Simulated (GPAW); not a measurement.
# AgBr (Fm-3m) in GPAW: a series of runs, part 2 of 2

GPAW 26.7.0. Earlier steps stand in the parts before.

## Step 3: Equation of state, PBEsol+D3

Input file run.py:

```python
import spglib
from ase import Atoms
from ase.calculators.mixing import SumCalculator
from ase.eos import EquationOfState
from ase.io import Trajectory, read
from ase.units import GPa
from dftd3.ase import DFTD3
from gpaw import GPAW, PW, setup_paths

setup_paths.insert(0, '.')

atoms = read('AgBr.cif')
cell, positions, numbers = spglib.find_primitive(
    (atoms.cell[:], atoms.get_scaled_positions(), atoms.numbers), symprec=1e-4)
atoms = Atoms(numbers, cell=cell, scaled_positions=positions, pbc=True)

traj = Trajectory('eos.traj', 'w')
volumes, energies = [], []
for x in [0.94, 0.96, 0.98, 1.0, 1.02, 1.04, 1.06]:
    a = atoms.copy()
    a.set_cell(atoms.cell * x**(1 / 3), scale_atoms=True)
    calc = GPAW(mode=PW(600),
                xc='PBEsol',
                kpts={'size': (7, 7, 7), 'gamma': True},
                occupations={'name': 'fermi-dirac', 'width': 0.05},
                nbands=23,
                convergence={'density': 1e-05, 'energy': 1e-05},
                maxiter=150,
                txt=f'eos-{x:.2f}.txt')
    a.calc = SumCalculator([calc, DFTD3(method='pbesol', damping='d3zero')])
    energies.append(a.get_potential_energy())
    volumes.append(a.get_volume())
    p = -a.get_stress()[:3].mean() / GPa
    calc.write(f'eos-{x:.2f}.gpw')
    traj.write(a)
    print(f'{x:.2f} {volumes[-1]:10.4f} A^3 {energies[-1]:14.6f} eV {p:9.3f} GPa', flush=True)

v0, e0, B = EquationOfState(volumes, energies, eos='birchmurnaghan').fit()
print(f'V0 = {v0:.4f} A^3, E0 = {e0:.6f} eV, B0 = {B / GPa:.2f} GPa')
```

Input file AgBr.cif:

```cif
data_AgBr
_cell_length_a 5.74030000
_cell_length_b 5.74030000
_cell_length_c 5.74030000
_cell_angle_alpha 90.00000000
_cell_angle_beta 90.00000000
_cell_angle_gamma 90.00000000
_space_group_name_H-M_alt 'Fm-3m'
_space_group_name_Hall '-F 4 2 3'
_space_group_IT_number 225
loop_
_space_group_symop_operation_xyz
'x,y,z'
'-x,-y,-z'
'-y,x,z'
'y,-x,-z'
'-x,-y,z'
'x,y,-z'
'y,-x,z'
'-y,x,-z'
'x,-y,-z'
'-x,y,z'
'-y,-x,-z'
'y,x,z'
'-x,y,-z'
'x,-y,z'
'y,x,-z'
'-y,-x,z'
'z,x,y'
'-z,-x,-y'
'z,-y,x'
'-z,y,-x'
'z,-x,-y'
'-z,x,y'
'z,y,-x'
'-z,-y,x'
'-z,x,-y'
'z,-x,y'
'-z,-y,-x'
'z,y,x'
'-z,-x,y'
'z,x,-y'
'-z,y,x'
'z,-y,-x'
'y,z,x'
'-y,-z,-x'
'x,z,-y'
'-x,-z,y'
'-y,z,-x'
'y,-z,x'
'-x,z,y'
'x,-z,-y'
'-y,-z,x'
'y,z,-x'
'-x,-z,-y'
'x,z,y'
'y,-z,-x'
'-y,z,x'
'x,-z,y'
'-x,z,-y'
'x,y+1/2,z+1/2'
'-x,-y+1/2,-z+1/2'
'-y,x+1/2,z+1/2'
[... 62 lines left out ...]
'-z+1/2,-x,-y+1/2'
'z+1/2,-y,x+1/2'
'-z+1/2,y,-x+1/2'
'z+1/2,-x,-y+1/2'
'-z+1/2,x,y+1/2'
'z+1/2,y,-x+1/2'
'-z+1/2,-y,x+1/2'
'-z+1/2,x,-y+1/2'
'z+1/2,-x,y+1/2'
'-z+1/2,-y,-x+1/2'
'z+1/2,y,x+1/2'
'-z+1/2,-x,y+1/2'
'z+1/2,x,-y+1/2'
'-z+1/2,y,x+1/2'
'z+1/2,-y,-x+1/2'
'y+1/2,z,x+1/2'
'-y+1/2,-z,-x+1/2'
'x+1/2,z,-y+1/2'
'-x+1/2,-z,y+1/2'
'-y+1/2,z,-x+1/2'
'y+1/2,-z,x+1/2'
'-x+1/2,z,y+1/2'
'x+1/2,-z,-y+1/2'
'-y+1/2,-z,x+1/2'
'y+1/2,z,-x+1/2'
'-x+1/2,-z,-y+1/2'
'x+1/2,z,y+1/2'
'y+1/2,-z,-x+1/2'
'-y+1/2,z,x+1/2'
'x+1/2,-z,y+1/2'
'-x+1/2,z,-y+1/2'
'x+1/2,y+1/2,z'
'-x+1/2,-y+1/2,-z'
'-y+1/2,x+1/2,z'
'y+1/2,-x+1/2,-z'
'-x+1/2,-y+1/2,z'
'x+1/2,y+1/2,-z'
'y+1/2,-x+1/2,z'
'-y+1/2,x+1/2,-z'
'x+1/2,-y+1/2,-z'
'-x+1/2,y+1/2,z'
'-y+1/2,-x+1/2,-z'
'y+1/2,x+1/2,z'
'-x+1/2,y+1/2,-z'
'x+1/2,-y+1/2,z'
'y+1/2,x+1/2,-z'
'-y+1/2,-x+1/2,z'
'z+1/2,x+1/2,y'
'-z+1/2,-x+1/2,-y'
'z+1/2,-y+1/2,x'
'-z+1/2,y+1/2,-x'
'z+1/2,-x+1/2,-y'
'-z+1/2,x+1/2,y'
'z+1/2,y+1/2,-x'
'-z+1/2,-y+1/2,x'
'-z+1/2,x+1/2,-y'
'z+1/2,-x+1/2,y'
'-z+1/2,-y+1/2,-x'
'z+1/2,y+1/2,x'
'-z+1/2,-x+1/2,y'
'z+1/2,x+1/2,-y'
'-z+1/2,y+1/2,x'
'z+1/2,-y+1/2,-x'
'y+1/2,z+1/2,x'
'-y+1/2,-z+1/2,-x'
'x+1/2,z+1/2,-y'
'-x+1/2,-z+1/2,y'
'-y+1/2,z+1/2,-x'
'y+1/2,-z+1/2,x'
'-x+1/2,z+1/2,y'
'x+1/2,-z+1/2,-y'
'-y+1/2,-z+1/2,x'
'y+1/2,z+1/2,-x'
'-x+1/2,-z+1/2,-y'
'x+1/2,z+1/2,y'
'y+1/2,-z+1/2,-x'
'-y+1/2,z+1/2,x'
'x+1/2,-z+1/2,y'
'-x+1/2,z+1/2,-y'
loop_
_atom_site_label
_atom_site_type_symbol
_atom_site_symmetry_multiplicity
_atom_site_Wyckoff_symbol
_atom_site_fract_x
_atom_site_fract_y
_atom_site_fract_z
_atom_site_occupancy
Ag1 Ag 4 a 0.0000000000 0.0000000000 0.0000000000 1
Br1 Br 4 b 0.5000000000 0.0000000000 0.0000000000 1
```

Potentials or basis: PAW data sets generated in the run's folder for this functional, pw.

Started as:

```bash
$ gpaw-setup -f PBEsol Ag Br
$ OMP_NUM_THREADS=1 python run.py
```

Output:

```text
__  _  _
 | _ |_)|_||  |
 |__||  | ||/\| - 26.7.0

Input parameters:
  mode=PW(ecut=600.0),
  convergence={'density': 1e-05, 'energy': 1e-05},
  kpts=MonkhorstPack(size=(7, 7, 7), gamma=True),
  maxiter=150,
  nbands=23,
  occupations=Occupations(name='fermi-dirac', width=0.05),
  xc=XC(name='PBEsol')

Diagonalizing LCAO Hamiltonian
Converting LCAO to pw mode

                Br

       Ag

Atoms  # Å, Bohr magnetons
|   | symbol |        x |        y |        z |    initial magnetic moments |
|---|--------|----------|----------|----------|-----------------------------|
| 0 |     Ag | 0.000000 | 0.000000 | 0.000000 | ( 0.0000,  0.0000,  0.0000) |
| 1 |     Br | 2.811559 | 2.811559 | 2.811559 | ( 0.0000,  0.0000,  0.0000) |

Unit cell  # Å
| periodic |        x |        y |        z |  lengths |    angles |
|----------|----------|----------|----------|----------|-----------|
|      yes | 0.000000 | 2.811559 | 2.811559 | 3.976145 | 60.000000 |
|      yes | 2.811559 | 0.000000 | 2.811559 | 3.976145 | 60.000000 |
|      yes | 2.811559 | 2.811559 | 0.000000 | 3.976145 | 60.000000 |

Number of symmetries: 48
Symmetry operations  # r_c * U_cc + t_c -> r_c
|    | kind |            matrix            |
|----|------|------------------------------|
|  0 |  σ   |  1, 0, 0,  1, 0,-1,  1,-1, 0 |
|  1 |  C2  |  1, 0, 0,  1,-1, 0,  1, 0,-1 |
|  2 |  E   |  1, 0, 0,  0, 1, 0,  0, 0, 1 |
|  3 |  σ   |  1, 0, 0,  0, 0, 1,  0, 1, 0 |
|  4 |  C4  |  1, 0,-1,  1, 0, 0,  1,-1, 0 |
|  5 |  S6  |  1, 0,-1,  1,-1, 0,  1, 0, 0 |
|  6 |  σ   |  1, 0,-1,  0, 1,-1,  0, 0,-1 |
[... 169 lines left out ...]
- Maximum [total energy] change in last 3 cyles: 1e-05 eV / valence electron
- Maximum integral of absolute [eigenst]ate change: 4e-08 eV^2 / valence electron
maximum number of iterations: 150

SCF iterations
|iter     | |      energy | eigst |  dens |
|---------|-|-------------|-------|-------|
|iter:   1| |   -5.878963 | -0.74 |       |
|iter:   2| |   -5.856029 | -3.10 | -1.65 |
|iter:   3| |   -5.783384 | -2.71 | -1.69 |
|iter:   4| |   -5.781741 | -4.04 | -2.09 |
|iter:   5| |   -5.781460 | -4.57 | -2.47 |
|iter:   6| |   -5.781476 | -6.23 | -3.31 |
|iter:   7| |   -5.781478c| -7.40c| -3.83 |
|iter:   8| |   -5.781478c| -7.78c| -4.88 |
|iter:   9| |   -5.781478c| -8.75c| -5.62c|

Converged in 9 steps
Energy contributions relative to reference atoms: (reference = -215384.324141)

Energy contributions:
  Kinetic:          11.311612
  Coulomb:         -10.588318
  Zero:              0.041791
  External:          0.000000
  Xc:               -6.546523
  Entropy:          -0.000079
  Spinorbit:         0.000000
  ----------------------------
  Free energy:      -5.781517
  Extrapolated:     -5.781478

dipole moment: (-17.263412, -17.263412, -17.263412)  # |e|*Ang

Fermi level: 5.160
Eigenvalues  # (at kpt = [0.000, 0.000, 0.000])
| band index |      eig [eV] | occ [0-2] |
|------------|---------------|-----------|
|          0 |       -48.971 |     2.000 |
|        ... |               |           |
|          4 |         1.760 |     2.000 |
|          5 |         1.760 |     2.000 |
|          6 |         1.760 |     2.000 |
|          7 |         1.764 |     2.000 |
|          8 |         1.764 |     2.000 |
|          9 |         2.666 |     2.000 |
[... 8 lines left out ...]
|         18 |        16.848 |     0.000 |
|         19 |        16.848 |     0.000 |
|        ... |               |           |
|         22 |        22.817 |     0.000 |

Gap: 0.567 eV
Transition (v -> c):
  (s=0, k=19, n=11, [0.43, 0.43, 0.43]) -> (s=0, k=0, n=12, [0.00, 0.00, 0.00])
Direct/indirect transitions are different
Direct gap: 2.689 eV
Transition at: (s=0, k=0, n=11, [0.00, 0.00, 0.00])

Stress tensor  # eV/Ang^3
|         x |         y |         z |
|-----------|-----------|-----------|
| -0.011352 | -0.000000 |  0.000000 |
| -0.000000 | -0.011352 |  0.000000 |
|  0.000000 |  0.000000 | -0.011352 |

# Writing to eos-0.94.gpw (mode='')
```

stdout:

```text
0.94    44.4500 A^3      -6.370507 eV    -0.359 GPa
0.96    45.3957 A^3      -6.364896 eV    -1.530 GPa
0.98    46.3415 A^3      -6.352862 eV    -2.541 GPa
1.00    47.2872 A^3      -6.335293 eV    -3.412 GPa
1.02    48.2330 A^3      -6.312930 eV    -4.160 GPa
1.04    49.1787 A^3      -6.286501 eV    -4.801 GPa
1.06    50.1245 A^3      -6.256560 eV    -5.347 GPa
<dir> UserWarning: The minimum volume of your fit is not in your volumes.  You may not have a minimum in your dataset!
  warnings.warn(
V0 = 44.1923 A^3, E0 = -6.370790 eV, B0 = 61.22 GPa
```

eos-0.98.txt:

```text
SCF iterations
|iter     | |      energy | eigst |  dens |
|---------|-|-------------|-------|-------|
|iter:   1| |   -5.887291 | -0.78 |       |
|iter:   2| |   -5.864072 | -3.11 | -1.64 |
|iter:   3| |   -5.790662 | -2.70 | -1.68 |
|iter:   4| |   -5.789054 | -4.01 | -2.08 |
[... 46 lines left out ...]

Gap: 0.563 eV
Transition (v -> c):
  (s=0, k=19, n=11, [0.43, 0.43, 0.43]) -> (s=0, k=0, n=12, [0.00, 0.00, 0.00])
Direct/indirect transitions are different
Direct gap: 2.533 eV
Transition at: (s=0, k=0, n=11, [0.00, 0.00, 0.00])

Stress tensor  # eV/Ang^3
|         x |         y |         z |
|-----------|-----------|-----------|
|  0.003096 |  0.000000 | -0.000000 |
|  0.000000 |  0.003096 | -0.000000 |
| -0.000000 | -0.000000 |  0.003096 |

# Writing to eos-0.98.gpw (mode='')
```

Run time: 79 s. Hardware: 1 thread of Arm Neoverse V2, shared host; peak memory 0.27 GiB.

Results:

| Item | Value |
| --- | --- |
| Equilibrium volume | 22.10 Å³/atom (rough: see the caveat) |
| Bulk modulus | 61 GPa (rough) |

Energy against volume, from the lowest point:
```tsv
volume (Å³/atom)	energy (meV/atom)
22.225	0.00
22.698	2.80
23.171	8.82
23.644	17.61
24.116	28.79
24.589	42.00
25.062	56.97
```

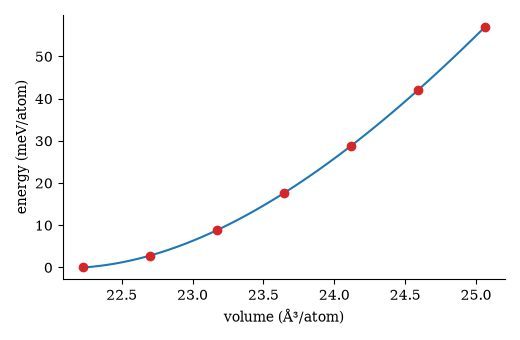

Energy against volume with the fitted curve.

Caveat: the fit and the pressures disagree, or the minimum lies at the end of the range.

## Step 4: Equation of state, PBE

Input file run.py:

```python
from ase.eos import EquationOfState
from ase.io import Trajectory
from ase.spacegroup import crystal
from ase.units import GPa
from gpaw import GPAW

# Ag 4a
# Br 4b
atoms = crystal(['Ag', 'Br'],
                basis=[[0.0, 0.0, 0.0],
                       [0.5, 0.0, 0.0]],
                spacegroup=225, setting=1,  # Fm-3m
                cellpar=[5.7403, 5.7403, 5.7403, 90.0, 90.0, 90.0],
                primitive_cell=True)

traj = Trajectory('eos.traj', 'w')
volumes, energies = [], []
for x in [0.94, 0.96, 0.98, 1.0, 1.02, 1.04, 1.06]:
    a = atoms.copy()
    a.set_cell(atoms.cell * x**(1 / 3), scale_atoms=True)
    calc = GPAW(mode='lcao',
                h=0.18,
                basis='dz(dzp)',
                xc='PBE',
                kpts={'size': (7, 7, 7), 'gamma': True},
                occupations={'name': 'fermi-dirac', 'width': 0.05},
                convergence={'density': 1e-05, 'energy': 1e-05},
                maxiter=150,
                txt=f'eos-{x:.2f}.txt')
    a.calc = calc
    energies.append(a.get_potential_energy(force_consistent=True))
    volumes.append(a.get_volume())
    calc.write(f'eos-{x:.2f}.gpw')
    traj.write(a)
    print(f'{x:.2f} {volumes[-1]:10.4f} A^3 {energies[-1]:14.6f} eV', flush=True)

v0, e0, B = EquationOfState(volumes, energies, eos='birchmurnaghan').fit()
print(f'V0 = {v0:.4f} A^3, E0 = {e0:.6f} eV, B0 = {B / GPa:.2f} GPa')
```

Potentials or basis: GPAW PAW data sets (gpaw-data 1.2.1), lcao:dz(dzp).

Started as:

```bash
$ OMP_NUM_THREADS=1 python run.py
```

Output:

```text
__  _  _
 | _ |_)|_||  |
 |__||  | ||/\| - 26.7.0

Input parameters:
  mode=LCAO(),
  basis={'default': 'dz(dzp)'},
  convergence={'density': 1e-05, 'energy': 1e-05},
  h=0.18,
  kpts=MonkhorstPack(size=(7, 7, 7), gamma=True),
  maxiter=150,
  occupations=Occupations(name='fermi-dirac', width=0.05),
  xc=XC(name='PBE')

                Br

       Ag

Atoms  # Å, Bohr magnetons
|   | symbol |        x |        y |        z |    initial magnetic moments |
|---|--------|----------|----------|----------|-----------------------------|
| 0 |     Ag | 0.000000 | 0.000000 | 0.000000 | ( 0.0000,  0.0000,  0.0000) |
| 1 |     Br | 2.811559 | 2.811559 | 2.811559 | ( 0.0000,  0.0000,  0.0000) |

Unit cell  # Å
| periodic |        x |        y |        z |  lengths |    angles |
|----------|----------|----------|----------|----------|-----------|
|      yes | 0.000000 | 2.811559 | 2.811559 | 3.976145 | 60.000000 |
[... 430 lines left out ...]
|iter:   6| |   -4.163679c|      c| -4.04 |
|iter:   7| |   -4.163679c|      c| -4.58 |
|iter:   8| |   -4.163679c|      c| -4.90 |
|iter:   9| |   -4.163679c|      c| -6.68c|

Converged in 9 steps
Energy contributions relative to reference atoms: (reference = -215500.074083)

Energy contributions:
  Kinetic:          19.913151
  Coulomb:         -17.087094
  Zero:             -0.052305
  External:          0.000000
  Xc:               -6.937415
  Entropy:          -0.000033
  Spinorbit:         0.000000
  ----------------------------
  Free energy:      -4.163696
  Extrapolated:     -4.163679

dipole moment: (-17.195235, -17.195235, -17.195235)  # |e|*Ang

Fermi level: 5.446
Eigenvalues  # (at kpt = [0.000, 0.000, 0.000])
| band index |      eig [eV] | occ [0-2] |
|------------|---------------|-----------|
|          0 |       -48.595 |     2.000 |
|        ... |               |           |
|          4 |         2.257 |     2.000 |
|          5 |         2.257 |     2.000 |
|          6 |         2.298 |     2.000 |
|          7 |         2.298 |     2.000 |
|          8 |         2.298 |     2.000 |
|          9 |         2.789 |     2.000 |
|         10 |         2.789 |     2.000 |
|         11 |         2.790 |     2.000 |
|         12 |         5.693 |     0.014 |
|         13 |        17.384 |     0.000 |
|         14 |        17.384 |     0.000 |
|         15 |        17.384 |     0.000 |

Gap: 0.670 eV
Transition (v -> c):
  (s=0, k=19, n=11, [0.43, 0.43, 0.43]) -> (s=0, k=0, n=12, [0.00, 0.00, 0.00])
Direct/indirect transitions are different
Direct gap: 2.904 eV
Transition at: (s=0, k=0, n=11, [0.00, 0.00, 0.00])
# Writing to eos-0.94.gpw (mode='')
```

stdout:

```text
0.94    44.4500 A^3      -4.163696 eV
0.96    45.3957 A^3      -4.198076 eV
0.98    46.3415 A^3      -4.224758 eV
1.00    47.2872 A^3      -4.245007 eV
1.02    48.2330 A^3      -4.260329 eV
1.04    49.1787 A^3      -4.272731 eV
1.06    50.1245 A^3      -4.282636 eV
Traceback (most recent call last):
  File "run.py", line 37, in <module>
  File "ase/eos.py", line 287, in fit
  File "optimize/_minpack_py.py", line 1029, in curve_fit
RuntimeError: Optimal parameters not found: Number of calls to function has reached maxfev = 1000.
```

eos-0.96.txt:

```text
SCF iterations
|iter     | |      energy | eigst |  dens |
|---------|-|-------------|-------|-------|
|iter:   1| |   -4.264726 |      c|       |
|iter:   2| |   -4.253796 |      c| -1.68 |
|iter:   3| |   -4.199405 |      c| -1.71 |
|iter:   4| |   -4.198226 |      c| -2.35 |
|iter:   5| |   -4.198061 |      c| -2.78 |
[... 34 lines left out ...]
|         10 |         2.582 |     2.000 |
|         11 |         2.583 |     2.000 |
|         12 |         5.410 |     0.015 |
|         13 |        17.002 |     0.000 |
|         14 |        17.002 |     0.000 |
|         15 |        17.002 |     0.000 |

Gap: 0.665 eV
Transition (v -> c):
  (s=0, k=19, n=11, [0.43, 0.43, 0.43]) -> (s=0, k=0, n=12, [0.00, 0.00, 0.00])
Direct/indirect transitions are different
Direct gap: 2.827 eV
Transition at: (s=0, k=0, n=11, [0.00, 0.00, 0.00])
# Writing to eos-0.96.gpw (mode='')
```

Run time: 4.1 min. Hardware: 1 thread of Arm Neoverse V2, shared host; peak memory 0.29 GiB.

The run converged, but some of its settings lie outside the range that counts as converged, so its numbers aren't taken as properties of the crystal.

Results:

* Equilibrium volume: outside the volumes run

Caveat: the basis of atomic orbitals isn't converged, which shifts pressures, moduli and gaps.
